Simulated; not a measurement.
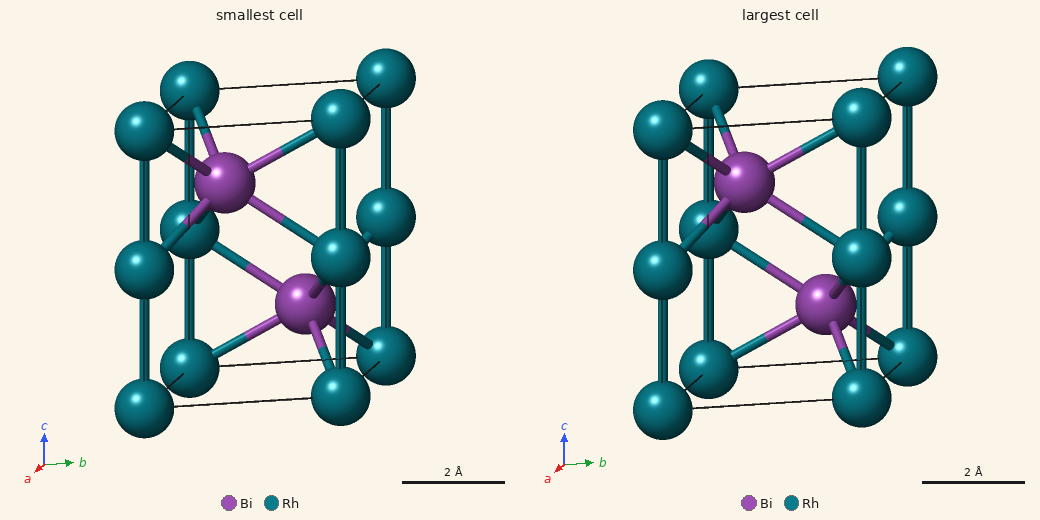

BiRh, nickel arsenide (NiAs) type, space group P6₃/mmc (No. 194), relaxed (cell and atoms, zero pressure) with four choices of dispersion term on top of PBEsol; the smallest and the largest of the relaxed conventional cells are drawn to one scale (sticks follow a distance rule). The start was a structure as deposited in the Crystallography Open Database.

Alike in all runs: unnamed code; functional PBEsol; potentials built-in PAW; cutoff 420 eV; k mesh 8 × 8 × 5 on the run's cell of 4 atoms; occupations fermi-dirac, width 0.05 eV; no spin polarisation; no spin-orbit coupling. All runs are metallic.

```tsv
level	volume (Å³/atom)	a (Å)	c (Å)
D3(BJ)-ATM	20.03	4.066	5.596
D3(BJ)	19.92	4.058	5.587
none	20.62	4.108	5.643
D4	?	?	?
```

Fill in the row of D4.

Answer. Volume 20.18 Å³/atom; a 4.077 Å; c 5.607 Å. That is between D3(BJ)-ATM and none in volume.

Order the levels by the relaxed volume, smallest first.

Answer. D3(BJ) (19.92 Å³/atom), D3(BJ)-ATM (20.03 Å³/atom), D4 (20.18 Å³/atom), none (20.62 Å³/atom). Rows within a few tenths of a per cent can't be told apart.

Caveat: the plane-wave basis is chosen anew once the cell has moved, so the energies of steps on either side of that aren't comparable; pairwise dispersion terms can overbind metals strongly; spin-orbit coupling is left out, which matters for Bi, in volumes and forces too.

Timing: 4 timed runs behind this (inputs of 4 atoms) needed 21 to 27 s of wall time each, on one thread of Intel Xeon at 2.3 GHz. Among them: PBEsol+D4 cell relaxation, 21 s; PBEsol+D3(BJ) cell relaxation, 24 s; PBEsol cell relaxation, 27 s. Each time covers all that its run computed. The hosts were shared, so the times are rough. The program was a development build.
